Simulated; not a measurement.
**Single-point calculation, with input and output: FeNi (part 1 of 2)**

The run: single-point calculation of FeNi (P4/mmm, 4 atoms in the cell). Method and program: DFT, RPBE, plane waves, PAW, spin-polarised.

The structure derives from an entry of the Crystallography Open Database. Figures and captions count atoms from 1; the log counts them from 0 in places.

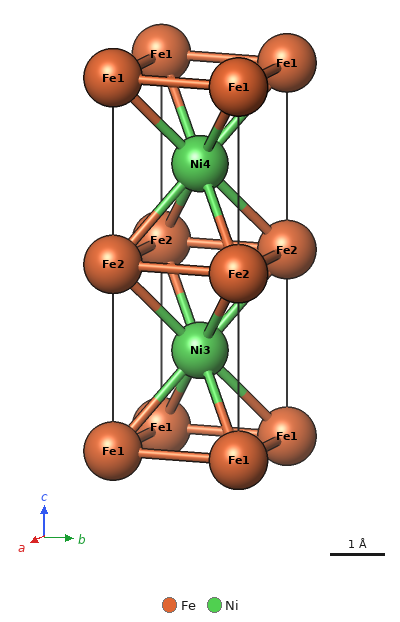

*The structure (ball-and-stick view of the cell of the calculation, seen slightly off an axis; atoms are numbered from 1 in the order of the input).*

## The input
```yaml
crystal:
  lattice:
    - [2.533, 0.0, 0.0]
    - [0.0, 2.533, 0.0]
    - [0.0, 0.0, 7.164]
  atoms:
    - { symbol: Fe, position: [0.0, 0.0, 0.0], spin: 3.0 }
    - { symbol: Fe, position: [0.0, 0.0, 0.5], spin: 3.0 }
    - { symbol: Ni, position: [0.5, 0.5, 0.25], spin: 1.5 }
    - { symbol: Ni, position: [0.5, 0.5, 0.75], spin: 1.5 }
magnetization:
  spin_polarized: true
kpoints:
  mp_grid: { grid: [14, 14, 5] }
scf:
  occupations: { method: fermi_dirac, width: 0.08 }
  lower_state_search: "off"
  algorithm: direct_min
hamiltonian:
  xc: rpbe
  pseudopotentials: { kind: paw }
output:
  forces: true
  stress: true
  eigenvalues: true
  populations: true
  write_density: true
  write_potential: true
  elf: true
  volumetric_format: npy
```

Run as:
```bash
dft run input.yaml --threads 2 --pin off --max-ram 6144MiB --backend cpu --events-out ev --progress --plain --runs-dir out
```

## Log
```
Engine: dft, aarch64-unknown-linux-gnu
Pseudopotentials: kind: paw
Pseudopotential: Fe, paw, valence charge 16, recommended cutoff 420 eV (normal), Fe.paw
Pseudopotential: Ni, paw, valence charge 18, recommended cutoff 420 eV (normal), Ni.paw
Functional definition: RPBE
  parameter kappa = 0.804
  parameter beta = 0.06672455060314922
  exchange = rpbe_x(kappa = kappa, mu = beta*pi^2/3)
  correlation = pbe_c(beta = beta)
Crystal: 4 atoms, lattice volume = 45.965 Å³
Basis set: ecut = 420 eV, 887 PW (Γ), exchange–correlation on 36×36×96 points (8 copies of the dense FFT grid, shifted against one another)
Bands: 47, of which v1, the nominal top of the filled ones, is band 34 counted from 1 (33 counted from 0)
Symmetry: 32 space group operations
Space group: P4/mmm (ITA 123), of the structure as read, at distance tolerance 3.6e-5 Å
Magnetic group: BNS 123.339 (UNI 999), of the structure as read, at distance tolerance 3.6e-5 Å
k-points: 108 of 980
Non-local potential: Fe, projectors of the file, l = 0: 3, l = 1: 2, l = 2: 3, l = 3: 1
Non-local potential: Ni, projectors of the file, l = 0: 3, l = 1: 2, l = 2: 3, l = 3: 1
PAW form: soft (Blöchl's): semilocal exchange-correlation on the pseudo side does not see the compensation charge
PAW frozen core: Fe, regenerated for the run's functional, and the local potential with it (the file was generated under x = pbe(κ = 0.804, μ = 0.2195149727645171), c = pbe(β = 0.06672455060314922))
PAW frozen core: Ni, regenerated for the run's functional, and the local potential with it (the file was generated under x = pbe(κ = 0.804, μ = 0.2195149727645171), c = pbe(β = 0.06672455060314922))
PAW one-centre angular grid: Fe, 590 points (default); XC on 64 Gauss nodes
PAW one-centre angular grid: Ni, 590 points (default); XC on 64 Gauss nodes
Initial density: superposition of atomic densities (chi_scale 0.1, normalization cell)
Starting moments: Σ|m| = 9 μB on 4 of 4 sites
Initial wavefunctions: pseudopotential atomic-orbital guess
Functional: x = rpbe, c = pbe(β = 0.06672455060314922)
iter 1 solved again at ethr=5.09e-3 eV; its pass at ethr=1.00e-1 eV (dr2=3.46e0 eV) is discarded
SCF iter   1: F=—  HF=-20659.800979 eV  |F-HF|=—  |Δ(HF+E_count)|=         —  Δρ=1.02e-1 (↑4.22e-2 ↓1.02e-1)  dr2=3.46e0  dr2_m=1.63e0  M=7.027 μB ∫|m|=7.217 μB  β_m=0.30  ethr=5.09e-3  ⟨swp⟩=2.8  Hψ=49894  notcnv=0
preconditioner: auto → Kerker (q_TF=auto, 2.912 Å⁻¹)  [metal: Δε(μ)=0.002 eV  Ē_g=9.889 eV  σ=0.080 eV  W_gap=0.01  n_scr=18 (ndim 8)  ℏωp=32.9 eV  f_vac=0.000  D(μ)=3.24/eV (n_scr^D=32)]
spin=Collinear: Kerker preconditioning applied to the charge; magnetization (m = ρ↑ − ρ↓) channel mixes plain (no charge-response kernel on spin).
SCF iter   2: F=—  HF=-20660.137398 eV  |F-HF|=—  |Δ(HF+E_count)|=   3.36e-1  Δρ=4.87e-2 (↑4.87e-2 ↓4.04e-2)  dr2=2.06e0  dr2_m=2.54e-1  M=6.903 μB ∫|m|=7.188 μB  β_m=0.30  ethr=5.09e-3  ⟨swp⟩=2.3  Hψ=20395  notcnv=0  defer=3
SCF iter   3: F=—  HF=-20660.161583 eV  |F-HF|=—  |Δ(HF+E_count)|=   2.42e-2  Δρ=5.05e-2 (↑2.24e-2 ↓5.05e-2)  dr2=5.43e-1  dr2_m=4.95e-1  M=6.839 μB ∫|m|=7.199 μB  β_m=0.30  ethr=3.03e-3  ⟨swp⟩=2.0  Hψ=20311  notcnv=0  defer=3
iter 4 solved again at ethr=2.39e-5 eV; its pass at ethr=7.99e-4 eV (dr2=1.63e-2 eV) is discarded
SCF iter   4: F=—  HF=-20660.217247 eV  |F-HF|=—  |Δ(HF+E_count)|=   5.57e-2  Δρ=2.43e-2 (↑1.88e-2 ↓2.43e-2)  dr2=1.71e-2  dr2_m=1.92e-1  M=6.776 μB ∫|m|=7.206 μB  β_m=0.30  ethr=2.39e-5  ⟨swp⟩=3.5  Hψ=40033  notcnv=0  defer=116
SCF iter   5: F=—  HF=-20660.276949 eV  |F-HF|=—  |Δ(HF+E_count)|=   5.97e-2  Δρ=1.63e-2 (↑1.55e-2 ↓1.63e-2)  dr2=2.14e-3  dr2_m=1.06e-1  M=6.738 μB ∫|m|=7.217 μB  β_m=0.30  ethr=2.39e-5  ⟨swp⟩=3.2  Hψ=24848  notcnv=0  defer=27
SCF iter   6: F=—  HF=-20660.312609 eV  |F-HF|=—  |Δ(HF+E_count)|=   3.57e-2  Δρ=1.34e-2 (↑1.34e-2 ↓9.34e-3)  dr2=1.32e-2  dr2_m=5.20e-2  M=6.706 μB ∫|m|=7.224 μB  β_m=0.30  ethr=3.15e-6  ⟨swp⟩=3.7  Hψ=23707  notcnv=0  defer=18
SCF iter   7: F=—  HF=-20660.329626 eV  |F-HF|=—  |Δ(HF+E_count)|=   1.70e-2  Δρ=9.47e-3 (↑9.47e-3 ↓8.81e-3)  dr2=4.14e-4  dr2_m=3.51e-2  M=6.688 μB ∫|m|=7.235 μB  β_m=0.30  ethr=3.15e-6  ⟨swp⟩=3.1  Hψ=21117  notcnv=0  defer=12
SCF iter   8: F=—  HF=-20660.340497 eV  |F-HF|=—  |Δ(HF+E_count)|=   1.09e-2  Δρ=7.37e-3 (↑7.37e-3 ↓6.94e-3)  dr2=1.43e-4  dr2_m=2.15e-2  M=6.673 μB ∫|m|=7.244 μB  β_m=0.30  ethr=6.10e-7  ⟨swp⟩=3.8  Hψ=23347  notcnv=0  defer=8
SCF iter   9: F=—  HF=-20660.347020 eV  |F-HF|=—  |Δ(HF+E_count)|=   6.52e-3  Δρ=5.77e-3 (↑5.77e-3 ↓5.43e-3)  dr2=1.08e-4  dr2_m=1.32e-2  M=6.663 μB ∫|m|=7.251 μB  β_m=0.30  ethr=2.10e-7  ⟨swp⟩=4.0  Hψ=28075  notcnv=0  defer=6
SCF iter  10: F=—  HF=-20660.350883 eV  |F-HF|=—  |Δ(HF+E_count)|=   3.86e-3  Δρ=5.77e-3 (↑3.88e-3 ↓5.77e-3)  dr2=1.92e-3  dr2_m=9.73e-3  M=6.655 μB ∫|m|=7.257 μB  β_m=0.30  ethr=1.59e-7  ⟨swp⟩=3.8  Hψ=23848  notcnv=0  defer=3
SCF iter  11: F=—  HF=-20660.353191 eV  |F-HF|=—  |Δ(HF+E_count)|=   2.31e-3  Δρ=4.99e-3 (↑2.75e-3 ↓4.99e-3)  dr2=2.63e-3  dr2_m=6.22e-3  M=6.650 μB ∫|m|=7.262 μB  β_m=0.30  ethr=1.59e-7  ⟨swp⟩=3.1  Hψ=21335  notcnv=0  defer=3
SCF iter  12: F=—  HF=-20660.354649 eV  |F-HF|=—  |Δ(HF+E_count)|=   1.46e-3  Δρ=4.77e-3 (↑1.72e-3 ↓4.77e-3)  dr2=4.74e-3  dr2_m=4.30e-3  M=6.646 μB ∫|m|=7.266 μB  β_m=0.30  ethr=1.59e-7  ⟨swp⟩=3.0  Hψ=20201  notcnv=0  defer=4
Mixer restart at iter 12: flushing history
spin-set hold released at iteration 12 (site moments contracting): the magnetisation degrees of freedom join the quasi-Newton model from the next iteration; the mixer history was flushed
SCF iter  13: F=—  HF=-20660.355388 eV  |F-HF|=—  |Δ(HF+E_count)|=   7.39e-4  Δρ=2.62e-3 (↑2.62e-3 ↓1.09e-3)  dr2=1.80e-3  dr2_m=1.04e-3  M=6.639 μB ∫|m|=7.267 μB  ethr=1.59e-7  ⟨swp⟩=4.0  Hψ=28082  notcnv=0  defer=4
Mixer restart at iter 13: flushing history
SCF iter  14: F=—  HF=-20660.356307 eV  |F-HF|=—  |Δ(HF+E_count)|=   9.19e-4  Δρ=1.16e-3 (↑5.63e-4 ↓1.16e-3)  dr2=4.70e-4  dr2_m=1.38e-4  M=6.631 μB ∫|m|=7.276 μB  ethr=1.59e-7  ⟨swp⟩=4.0  Hψ=29031  notcnv=0  defer=2
SCF iter  15: F=—  HF=-20660.356263 eV  |F-HF|=—  |Δ(HF+E_count)|=   4.40e-5  Δρ=3.18e-4 (↑3.18e-4 ↓8.84e-5)  dr2=3.95e-5  dr2_m=7.22e-6  M=6.631 μB ∫|m|=7.280 μB  ethr=1.59e-7  ⟨swp⟩=3.3  Hψ=22852  notcnv=0  defer=3
SCF iter  16: F=—  HF=-20660.356255 eV  |F-HF|=—  |Δ(HF+E_count)|=   7.73e-6  Δρ=5.27e-5 (↑5.27e-5 ↓4.85e-5)  dr2=1.73e-6  dr2_m=4.67e-7  M=6.631 μB ∫|m|=7.281 μB  ethr=5.80e-8  ⟨swp⟩=2.0  Hψ=17751  notcnv=0  defer=3
SCF iter  17: F=-20660.356255 eV  HF=-20660.356255 eV  |F-HF|=1.24e-8  |Δ(HF+E_count)|=   2.10e-7  Δρ=6.36e-6 (↑6.36e-6 ↓4.90e-6)  dr2=2.19e-8  dr2_m=6.21e-9  M=6.631 μB ∫|m|=7.282 μB  ethr=2.55e-9  ⟨swp⟩=2.9  Hψ=18933  notcnv=0  defer=1
the search or the solves at the SCF's close seem to have found levels that the self-consistency loop had missed (the run counts 2). By its estimate they hold under 1e-12 electrons; where the run keeps them, the occupations were computed again with them
SCF 1 converged in 17 iterations: F = -20660.356255 eV  dr2 = 2.19e-8
  Residual-converged pass: ⟨swp⟩=6.0  Hψ=42486  notcnv=0  max |occ|·‖R‖ = 9.8e-9 eV (tolerance 1.0e-8 eV)  dr2=1.79e-8  dr2_m=6.11e-9  dr2_onsite=7.58e-9  max |Δocc| = 1.7e-8
  greatest PAW one-centre occupation: 1.002 electrons in one spin orbital (limit 2), on the Fe atom at site 1 (counted from 0), in its partial waves of l = 1
```

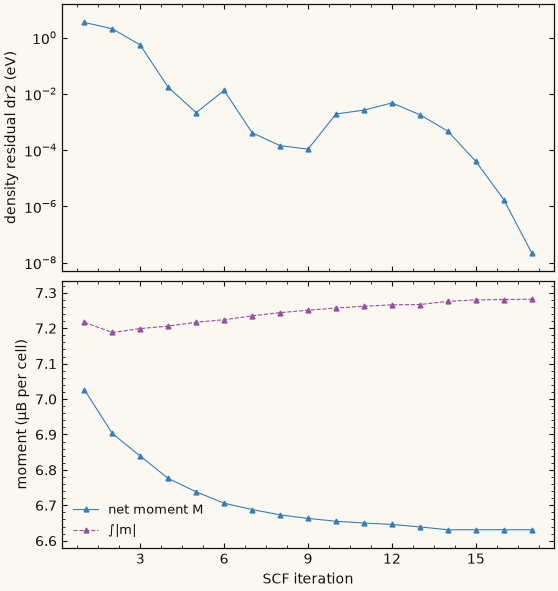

*Convergence of the self-consistent field: density residual dr2 and magnetic moment against the SCF iteration.*

The residual falls unevenly and jumps up by a factor of two or more 2 times on the way down. The net moment goes from 7.0 to 6.6 μB per cell.

```
this state was not tested for a lower state beside it, because a direct minimisation reached the state, and no test of it is asked (direct_minimisation; see scf.lower_state_search)
SCF converged after 17 iterations
Magnetization: 6.6309 μB (37.3155 up, 30.6845 down)
Absolute magnetization: 7.2827 μB (∫|ρ↑−ρ↓|, with the PAW one-centre terms)
Spin contamination: 0.1830 ħ² per cell (⟨S²⟩ above its minimum at these occupations)
Per-site moments (μB) at R_I (Å): [(2.7176290716217077, 1.0448329015251077), (2.7176290716217077, 1.0448329015251074), (0.6994446716876633, 1.0448329015251077), (0.6994446716876637, 1.0448329015251074)]
Free energy (F): -20660.356255 eV
Harris-Foulkes:  -20660.356255 eV  (|F-HF|=1.24e-8)
Internal energy: -20660.299060 eV  (E = F + TS)
E sigma→0 (E₀):  -20660.327658 eV
Entropy (-TS):   -0.057195 eV (-14.299 meV/atom)
Fermi energy:    17.962577 eV
--- Per-component energies (eV) ---
  E_band       = -1030.237369
  E_kinetic    = 1259.544256
  E_local      = -11249.334120  (includes V_loc(G=0)·N_el)
  E_nonlocal   = 1708.931439
  E_hartree    = 4709.403189
  E_xc         = -404.358029
  E_vxc        = -520.164690  (∫ρ·V_xc dr)
  E_paw        = -6013.371078  (= ΣΔE_a)
  E_vpaw       = -1648.009465  (= ΣTr[D̂ρ^β])
  E_aug_tail   = 0.002579  (compensation charges beyond the density's cutoff)
  E_ewald      = -10670.932368
  E_core_change = -0.184929  (= ΣΔE_core)
  E_smearing   = -0.057195  (= −TS)
  E_closure    = 0.000000  (closes the sum)
  Σ components = -20660.356255   (vs F -20660.356255, Δ=0.00e0)
--- Forces (eV/Å), atoms counted from 1 ---
  atom   1  Fe     0.00000000     0.00000000     0.00000000
  atom   2  Fe     0.00000000     0.00000000     0.00000000
  atom   3  Ni     0.00000000     0.00000000    -0.00000000
  atom   4  Ni     0.00000000     0.00000000    -0.00000000
  max |Σ_I F_I| component: 6.06e-28 eV/Å
--- Stress (GPa, compression-positive) ---
        2.771037      -0.000000       0.000000
       -0.000000       2.771037       0.000000
        0.000000       0.000000       3.288585
  P = ⅓ Tr σ = 2.9436 GPa (29.436 kbar)
--- Band table (eV; the first three rows and the last of 216) ---
  k-point 0 ↑: bands = ["-85.9156", "-85.9155", "-70.7291", "-70.7291", "-46.2323", "-46.2322", "-46.1587", "-46.1587", "-46.1585", "-46.1585", "-36.8335", "-36.8275", "-36.5204", "-36.5204", "-36.5201", "-36.5201", "9.1536", "11.8892", "11.9005", "12.9050", "13.5659", "14.3158", "14.5682", "15.3766", "15.3766", "15.4024", "15.6545", "15.8755", "16.1722", "16.1722", "16.3370", "16.3370", "16.3380", "16.4522", "16.7256", "16.9348", "17.2207", "17.4383", "17.4383", "20.2615", "26.9617", "32.1892", "32.1892", "36.4088", "36.4088", "36.6423", "36.6423"]
  k-point 1 ↑: bands = ["-85.9156", "-85.9155", "-70.7291", "-70.7291", "-46.2323", "-46.2322", "-46.1587", "-46.1587", "-46.1585", "-46.1585", "-36.8329", "-36.8280", "-36.5204", "-36.5204", "-36.5202", "-36.5202", "9.2813", "11.0452", "12.5856", "12.9255", "13.6062", "14.1387", "14.7534", "15.3540", "15.4143", "15.4143", "15.7902", "15.9488", "15.9488", "16.1070", "16.2939", "16.4690", "16.5883", "16.5883", "16.6759", "16.9857", "17.2028", "17.3699", "17.3699", "19.6168", "27.8068", "32.3886", "32.3886", "34.6407", "35.0913", "35.0913", "36.9788"]
  k-point 2 ↑: bands = ["-85.9155", "-85.9155", "-70.7291", "-70.7291", "-46.2323", "-46.2323", "-46.1586", "-46.1586", "-46.1585", "-46.1585", "-36.8314", "-36.8295", "-36.5203", "-36.5203", "-36.5202", "-36.5202", "9.6581", "10.2625", "12.9096", "12.9599", "13.7238", "13.9083", "15.0048", "15.2153", "15.5263", "15.5263", "15.7080", "15.7080", "15.9899", "16.1696", "16.5175", "16.5912", "16.9033", "16.9033", "16.9743", "17.0735", "17.1512", "17.1793", "17.1793", "18.2855", "29.7502", "32.1365", "32.9699", "32.9699", "33.8900", "33.8900", "37.0562"]
  k-point 107 ↓: bands = ["-84.9404", "-84.9404", "-67.5180", "-67.5179", "-45.3147", "-45.3147", "-45.3146", "-45.3146", "-45.2711", "-45.2707", "-33.6538", "-33.6538", "-33.6535", "-33.6535", "-33.5821", "-33.5808", "14.1931", "14.4104", "14.5373", "14.9141", "14.9141", "14.9229", "15.1154", "15.1154", "17.2773", "17.2773", "17.9191", "17.9864", "17.9864", "18.3251", "18.3718", "18.3722", "19.4494", "19.6011", "20.3556", "20.3562", "22.1225", "22.1225", "23.3567", "23.3567", "27.8433", "27.8919", "27.9521", "28.0235", "29.0220", "29.0220", "29.5981"]
--- Löwdin populations: 4 sites ---
  site symbol       q [e]    m [muB]
     0     Fe     15.7606     2.7595
     1     Fe     15.7606     2.7595
     2     Ni     17.7797     0.6834
     3     Ni     17.7797     0.6834
  spilling = 0.013521 (of n_electrons = 68.000000)
```

Timing: the run behind this (4 atoms in its input) took 64 s of wall time on 2 threads of Arm Neoverse V2, with a peak memory of 1.6 GiB. The host was shared, and the program was a development build.
